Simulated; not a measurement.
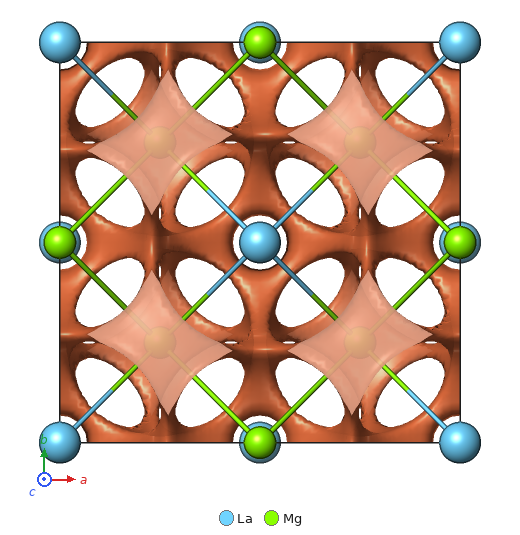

The orange surface encloses the points that the centre of a probe sphere of radius 0.15 Å can occupy in LaMg3 in space group Fm-3m, computed on a grid of about 0.16 Å (1×1×1 cells shown, view along the c axis; pale faces close the region where the box cuts it).

Hard-sphere model; metallic radii: La 1.87 Å, Mg 1.60 Å.

Origin of the cell: a calculation's input that goes back to an entry of the Crystallography Open Database (an earlier step may have relaxed or displaced it).

```cif
data_structure
_symmetry_space_group_name_H-M 'P 1'
_symmetry_Int_Tables_number 1
_cell_length_a 7.4930
_cell_length_b 7.4930
_cell_length_c 7.4930
_cell_angle_alpha 90.000
_cell_angle_beta 90.000
_cell_angle_gamma 90.000
_cell_volume 420.69
loop_
_atom_site_label
_atom_site_type_symbol
_atom_site_fract_x
_atom_site_fract_y
_atom_site_fract_z
_atom_site_occupancy
La1 La 0.00000 0.00000 0.00000 1
Mg1 Mg 0.50000 0.00000 0.00000 1
Mg2 Mg 0.25000 0.75000 0.75000 1
Mg3 Mg 0.25000 0.25000 0.75000 1
La2 La 0.00000 0.50000 0.50000 1
Mg4 Mg 0.50000 0.50000 0.50000 1
Mg5 Mg 0.25000 0.25000 0.25000 1
Mg6 Mg 0.25000 0.75000 0.25000 1
La3 La 0.50000 0.00000 0.50000 1
Mg7 Mg 0.00000 0.00000 0.50000 1
Mg8 Mg 0.75000 0.75000 0.25000 1
Mg9 Mg 0.75000 0.25000 0.25000 1
La4 La 0.50000 0.50000 0.00000 1
Mg10 Mg 0.00000 0.50000 0.00000 1
Mg11 Mg 0.75000 0.25000 0.75000 1
Mg12 Mg 0.75000 0.75000 0.75000 1
```

**Is the space open to the probe made of pockets or channels?**

Where they connect, they form a three-dimensional network.

**What share of the cell can the probe's centre reach?**

About 10 % of the volume (43 Å³ of 420.7 Å³).

**Give the largest included and the largest free sphere.**

The largest sphere that fits anywhere has a diameter of 0.87 Å; the largest that can travel through the crystal, about 0.6 Å.

**How does the connectivity change as the probe shrinks?**

Below a radius of about 0.29 Å the space forms a three-dimensional network. These are grid estimates, good to about 0.05 Å.

Run time: the calculation behind this (4 atoms in its input) took 43 s on one thread (processor not recorded). Command: `dft run input.yaml --threads 1 --pin off --max-ram 3072MiB --backend cpu --events-out ev --progress --plain --runs-dir out`. The program was a development build.
